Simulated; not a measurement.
# A series of single points on FeSi2

System: FeSi2 (P4/mmm, 3 atoms in the cell).
Method: Kohn-Sham DFT of a periodic cell, PBEsol, all-electron LAPW, scalar-relativistic, spin-polarised.

The 7 runs differ only in the geometry, by an even scaling of the cell at fixed fractional positions. The structure derives from an entry of the Crystallography Open Database.

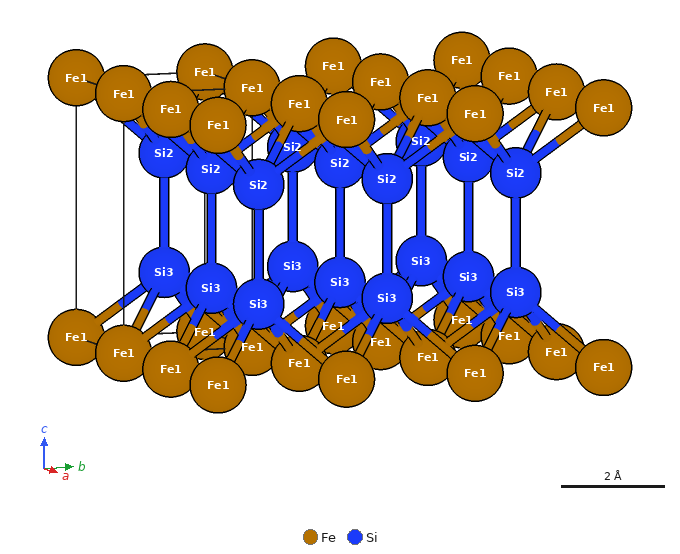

Figure 1. The structure of run 4 (ball-and-stick view of the cell of the calculation, repeated 3 × 3 × 1, seen slightly off an axis; atoms are numbered from 1 in the order of the input). An atom can appear more than once, as a periodic image.

## Input of run 4
```yaml
crystal:
  lattice:
    - [2.684, 0.0, 0.0]
    - [0.0, 2.684, 0.0]
    - [0.0, 0.0, 5.128]
  atoms:
    - { symbol: Fe, position: [0.0, 0.0, 0.0], spin: 3.0 }
    - { symbol: Si, position: [0.5, 0.5, 0.73] }
    - { symbol: Si, position: [0.5, 0.5, 0.27] }
kpoints:
  mp_grid: { grid: [10, 10, 5] }
scf:
  occupations: { method: fermi_dirac, width: 0.05 }
hamiltonian:
  xc: pbesol
  pseudopotentials: { kind: all_electron, lapw: { basis_error: 0.001 } }
magnetization:
  spin_polarized: true
output:
  forces: true
  stress: true
  eigenvalues: true
```

Command:
```bash
dft run input.yaml --threads 4 --pin off --max-ram 12288MiB --backend cpu --events-out ev --progress --plain --runs-dir out
```

Run 6 differs from it as follows:
```diff
-    - [2.684, 0.0, 0.0]
-    - [0.0, 2.684, 0.0]
-    - [0.0, 0.0, 5.128]
+    - [2.7193198399, 0.0, 0.0]
+    - [0.0, 2.7193198399, 0.0]
+    - [0.0, 0.0, 5.1954814228]
```

## Results, with one run withheld

```csv
run,volume per atom (Å³),"free energy per atom, from the lowest run given (meV)",pressure (GPa)
1,11.575,23.21,12.41
2,11.821,8.19,7.24
3,12.068,0.71,2.59
4,12.314,0.00,−1.58
5,12.560,5.36,−5.31
6,12.806,?,?
7,13.053,31.64,−11.51
```

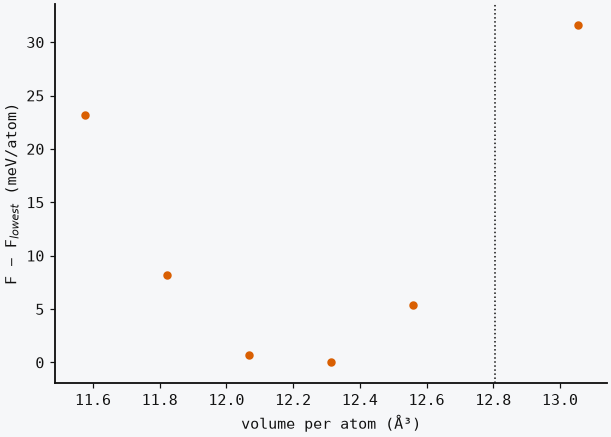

Figure 2. Free energy per atom of the runs given; the dotted line marks run 6.

Estimate the energy of run 6 from the others.

A cubic polynomial in V^(−2/3) (the Birch–Murnaghan form), fitted to the 6 runs given, misses them by at most 0.02 meV per atom. With x = V^(−2/3) − 0.18853 Å⁻², it reads F = −0.46929 + 6.2419 x + 4.9115e+05 x² + 8.247e+05 x³ (meV per atom). At run 6 it gives 16.06 meV per atom, and the run itself gives 16.13. The slope of the fit gives a pressure −dF/dV of −8.60 GPa there, and the run prints −8.61 GPa. The fit has its minimum at 12.217 Å³ per atom, where V d²F/dV² gives 203 GPa. Cell shape and fractional positions are held, so this is the stiffness under even scaling; the relaxed bulk modulus wasn't computed.

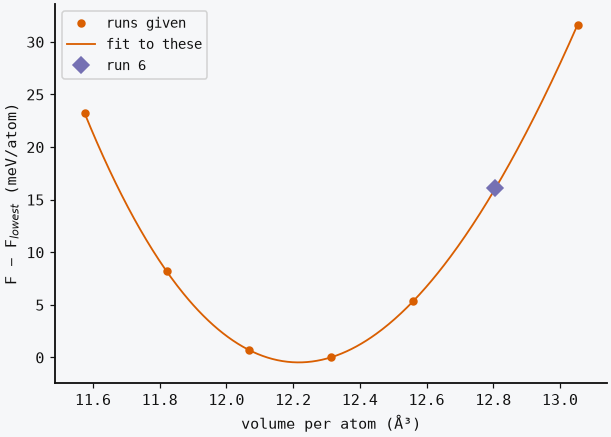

Figure 3. The fit and the withheld run.

## Output, shortened to warnings, some set-up lines, iterations and results (run 6)
```
Basis set: ecut = 278.8220286665741 eV, 403 PW (Γ), exchange–correlation at level 2
Symmetry: 16 space group operations
k-points: 63 of 500
Initial density: superposition of atomic densities (chi_scale 0.1, normalization cell)
[...]
SCF iter   1: F=—  HF=-50361.067324 eV  |F-HF|=—  |Δ(HF+E_count)|=         —  Δρ=7.69e-2 (↑4.25e-2 ↓7.69e-2)  dr2=4.22e0  dr2_m=1.09e0  M=0.628 μB ∫|m|=0.909 μB  β_m=0.30  …
SCF iter   2: F=—  HF=-50360.706897 eV  |F-HF|=—  |Δ(HF+E_count)|=   3.60e-1  Δρ=5.75e-2 (↑3.61e-2 ↓5.75e-2)  dr2=2.13e0  dr2_m=6.76e-1  M=0.459 μB ∫|m|=0.710 μB  β_m=0.65  …
SCF iter   3: F=—  HF=-50361.799727 eV  |F-HF|=—  |Δ(HF+E_count)|=    1.09e0  Δρ=3.44e-2 (↑3.44e-2 ↓2.54e-2)  dr2=3.86e0  dr2_m=1.25e-2  M=0.431 μB ∫|m|=0.531 μB  β_m=0.47  …
SCF iter   4: F=—  HF=-50359.864362 eV  |F-HF|=—  |Δ(HF+E_count)|=    1.94e0  Δρ=5.20e-3 (↑5.20e-3 ↓3.82e-3)  dr2=5.90e-2  dr2_m=1.70e-3  M=0.149 μB ∫|m|=0.251 μB  β_m=0.73  …
SCF iter   5: F=—  HF=-50359.884337 eV  |F-HF|=—  |Δ(HF+E_count)|=         —  Δρ=2.78e-3 (↑2.51e-3 ↓2.78e-3)  dr2=3.27e-2  dr2_m=5.80e-4  M=0.145 μB ∫|m|=0.224 μB  β_m=0.87  …
[... 6 lines ...]
SCF iter  12: F=—  HF=-50359.879031 eV  |F-HF|=—  |Δ(HF+E_count)|=   1.09e-7  Δρ=6.23e-6 (↑6.23e-6 ↓4.80e-6)  dr2=6.70e-8  dr2_m=1.22e-9  M=0.079 μB ∫|m|=0.105 μB  β_m=0.97  …
SCF iter  13: F=—  HF=-50359.879031 eV  |F-HF|=—  |Δ(HF+E_count)|=   1.10e-8  Δρ=2.28e-6 (↑2.28e-6 ↓1.78e-6)  dr2=9.29e-9  dr2_m=9.74e-11  M=0.079 μB ∫|m|=0.106 μB  β_m=0.94  …
SCF iter  14: F=—  HF=-50359.879031 eV  |F-HF|=—  |Δ(HF+E_count)|=   4.36e-9  Δρ=6.55e-7 (↑6.55e-7 ↓6.29e-7)  dr2=1.29e-9  dr2_m=3.70e-12  M=0.079 μB ∫|m|=0.106 μB  β_m=0.95  …
SCF iter  15: F=-50359.879031 eV  HF=-50359.879031 eV  |F-HF|=1.96e-10  |Δ(HF+E_count)|=  5.82e-11  Δρ=2.07e-7 (↑2.07e-7 ↓1.35e-7)  dr2=7.07e-11  dr2_m=2.51e-12  M=0.079 μB …
SCF 1 converged in 15 iterations: F = -50359.879031 eV  dr2 = 7.07e-11
SCF converged after 15 iterations
Magnetization: 0.0792 μB (20.0396 up, 19.9604 down)
Absolute magnetization: 0.1059 μB (∫|ρ↑−ρ↓|)
Spin contamination: 0.0009 ħ² per cell (⟨S²⟩ above its minimum at these occupations)
Per-site moments (μB) at R_I (Å): [(0.08602914885558555, 1.2944404497131998), (-0.002385056122455431, 1.0857153668146184), (-0.002385056122455431, 1.0857153668146184)]
Free energy (F): -50359.879031 eV
Harris-Foulkes:  -50359.879031 eV  (|F-HF|=1.96e-10)
Internal energy: -50359.869223 eV  (E = F + TS)
E sigma→0 (E₀):  -50359.874127 eV
Entropy (-TS):   -0.009808 eV (-3.269 meV/atom)
Fermi energy:    14.926511 eV
--- Per-component energies (eV) ---
  E_band       = -1591.539278
  E_kinetic    = 50866.011162
  E_xc         = -2600.061561
  E_electrostatic = -98625.818824  (all electrons and nuclei)
  E_smearing   = -0.009808  (= −TS)
  E_closure    = 0.000000  (closes the sum)
  E_atoms      = -50337.121189  (free atoms, spherical and without spin; not in F)
  Σ components = -50359.879031   (vs F -50359.879031, Δ=0.00e0)
  Basis errors (estimates in eV, not in F): energy 3.6e-4 per atom: plane waves 3.3e-4 (1.8e-4 summed), levels above the bands 8.0e-34, relativity 9.3e-9, radial functions 3.6e-5, core shells 9.6e-10; eigenvalues (radial functions only) 1.6e-6; not estimated: angular momenta, meshes, grids; target …
--- Forces (eV/Å), atoms counted from 1 ---
  atom   1  Fe    -0.00000000    -0.00000000     0.00000000
  atom   2  Si     0.00000000     0.00000000    -0.06566438
  atom   3  Si     0.00000000     0.00000000     0.06566438
  max |Σ_I F_I| component: 6.90e-31 eV/Å
--- Stress (GPa, compression-positive) ---
       -7.693394       0.000000       0.000000
        0.000000      -7.693394       0.000000
        0.000000       0.000000     -10.443972
  P = ⅓ Tr σ = -8.6103 GPa (-86.103 kbar)
```

Warnings of the run: some starting moments were not kept.

Run times: 7 timed runs behind this (PBEsol single point; inputs of 3 atoms) took 16 to 18 s of wall time each (median 17 s), on 4 threads of Arm Neoverse V1. The hosts were shared with other jobs. The program was a development build.
